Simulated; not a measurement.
LaGe3Ir (25 atoms in the cell), run with an electronic-structure code.

```
crystal:
  lattice:
    - [-5.2991232, -1.7663744, -4.01348997]
    - [1.7663744, -5.2991232, 4.01348997]
    - [-1.7663744, 5.2991232, 4.01348997]
  atoms:
    - { symbol: Ge, position: [0.5, 0.8428841363, 0.3428841363] }
    - { symbol: Ge, position: [0.3, 0.4428841363, 0.5428841363] }
    - { symbol: Ge, position: [0.1, 0.0428841363, 0.7428841363] }
    - { symbol: Ge, position: [0.7, 0.2428841363, 0.1428841363] }
    - { symbol: Ge, position: [0.9, 0.6428841363, 0.9428841363] }
    - { symbol: Ge, position: [0.7, 0.7428841363, 0.6428841363] }
    - { symbol: Ge, position: [0.5, 0.3428841363, 0.8428841363] }
    - { symbol: Ge, position: [0.3, 0.9428841363, 0.0428841363] }
    - { symbol: Ge, position: [0.9, 0.1428841363, 0.4428841363] }
    - { symbol: Ge, position: [0.1, 0.5428841363, 0.2428841363] }
    - { symbol: Ge, position: [0.4, 0.7996345307, 0.5996345307] }
    - { symbol: Ge, position: [0.2, 0.3996345307, 0.7996345307] }
    - { symbol: Ge, position: [0.0, 0.9996345307, 0.9996345307] }
    - { symbol: Ge, position: [0.6, 0.1996345307, 0.3996345307] }
    - { symbol: Ge, position: [0.8, 0.5996345307, 0.1996345307] }
    - { symbol: Ir, position: [0.8, 0.8381842164, 0.4381842164] }
    - { symbol: Ir, position: [0.6, 0.4381842164, 0.6381842164] }
    - { symbol: Ir, position: [0.4, 0.0381842164, 0.8381842164] }
    - { symbol: Ir, position: [0.0, 0.2381842164, 0.2381842164] }
    - { symbol: Ir, position: [0.2, 0.6381842164, 0.0381842164] }
    - { symbol: La, position: [0.4, 0.3794504702, 0.1794504702] }
    - { symbol: La, position: [0.2, 0.9794504702, 0.3794504702] }
    - { symbol: La, position: [0.0, 0.5794504702, 0.5794504702] }
    - { symbol: La, position: [0.6, 0.7794504702, 0.9794504702] }
    - { symbol: La, position: [0.8, 0.1794504702, 0.7794504702] }
basis:
  ecutwfc: 420
  xc_grid: 2
kpoints:
  mp_grid: { grid: [3, 3, 3], shift: [0.0, 0.0, 0.0] }
hamiltonian:
  xc: pbesol
scf:
  occupations: { method: gaussian, width: 0.05 }
  max_iter: 80
output:
  forces: true
  eigenvalues: true
  stress: true
```

Launched with:
```bash
dft run input.yaml --threads 8 --pin off --max-ram 14336MiB --backend cpu --events-out ev --progress --plain --runs-dir out
```

> Will this run converge, and how?

Converged, in 9 iterations. The residual falls at every step. The input holds a fault (a lattice far too small). The SCF closed all the same, which doesn't make the results meaningful for the real system.

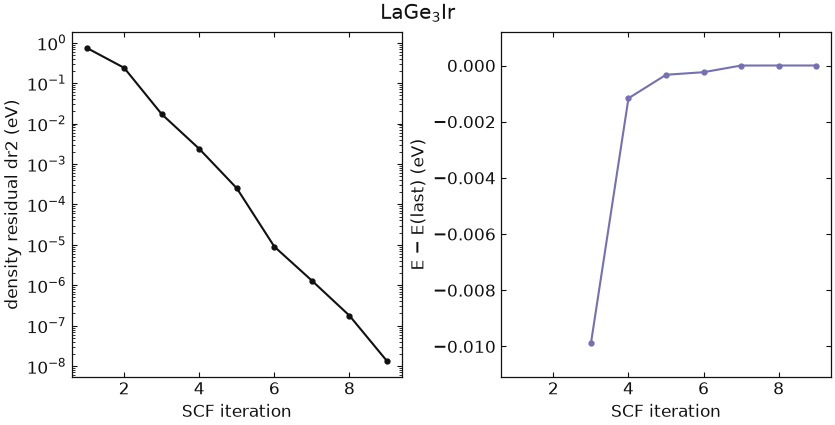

SCF iterations of a calculation: density residual dr2, Harris–Foulkes energy less its last value. The starting density is a sum of atomic densities corrected by a trained network. The first two energies lie far off the scale and aren't drawn.

Run time: the run behind this (25 atoms in its input) took 3.7 s on 8 threads of Intel Xeon 6975P-C (Granite Rapids), with a peak memory of 1.9 GiB. The host was shared, and the program was a development build.
